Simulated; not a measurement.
A Fermi-surface calculation for ThSb (Fm-3m).

Input

```yaml
crystal:
  lattice:
    - [0.0, 3.159, 3.159]
    - [3.159, 0.0, 3.159]
    - [3.159, 3.159, 0.0]
  atoms:
    - { symbol: Th, position: [0.0, 0.0, 0.0] }
    - { symbol: Sb, position: [0.5, 0.5, 0.5] }
basis:
  ecutwfc: 420
kpoints:
  mp_grid: { grid: [12, 12, 12] }
hamiltonian:
  xc: pbe
scf:
  occupations: { method: gaussian, width: 0.05 }
output:
  forces: true
  eigenvalues: true
  eigenstates:
    nscf_kmesh: { grid: [32, 32, 32] }
    top_band: c6
    de_dk: true
    localisation: true
  stress: true
checkpoint:
  write: ck
  compress: false
  write_wavefunctions: false
  write_every: 100000
```

Launched as:

```sh
dft run input.yaml --threads 1 --pin off --max-ram 3072MiB --backend cpu --events-out ev --progress --plain --runs-dir out
```

Theory: DFT PBE, scalar-relativistic, plane waves, PAW; levels and slopes on a dense k mesh at the converged density. No spin polarisation. k mesh for the levels: 32×32×32. Cell and positions as given, without relaxation.

One band crosses the Fermi level; this is a three-dimensional metal. Band 15 and band 16 end within 5 meV of the level without crossing it. The density of states at the Fermi level is 1.6 states/eV per primitive cell. The intraband plasma frequency is 4.6 eV in all directions.

Band 14: an open network that joins neighbouring zones in all directions (the band is filled at X, K and U and empty at L and W) and specks under 0.04 % of the zone, which the mesh doesn't resolve and which may come from the interpolation; mean Fermi speed 5.3 × 10⁵ m/s; weight Th (69 %) and Sb (31 %).
Weights are shares of the states' density in the atoms' Voronoi cells.
The shape of the surface of band 14 changes its kind within 0.05 eV of this level, so small parts may appear, vanish, join or separate.

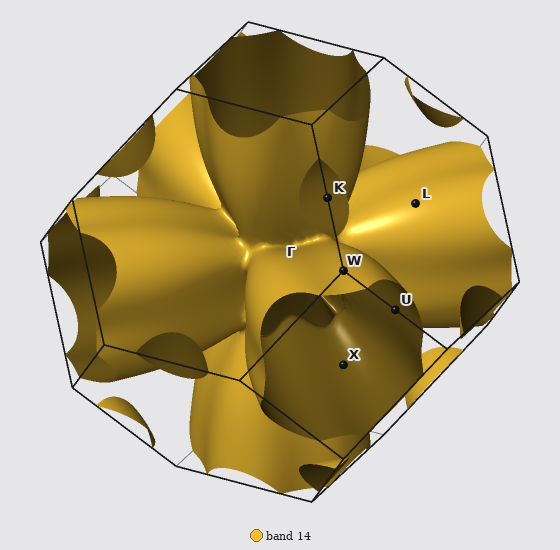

One band crosses. The brighter face of a sheet looks towards empty states.

Spin-orbit coupling is left out; with Th and Sb it can split, shift or remove sheets. The Fermi level moves by 0.015 eV between the self-consistent and the finer mesh, more than the depth of the shallowest pocket, which is therefore unsettled, and so is the density of states. Necks and pockets thinner than about two mesh steps aren't resolved, so separate pockets may in truth be joined.

Timing: the run behind this (2 atoms in its input) needed 42 s on one thread of Arm Neoverse V2, with a peak memory of 0.76 GiB. The host was shared, so the time is rough. The program was a development build.
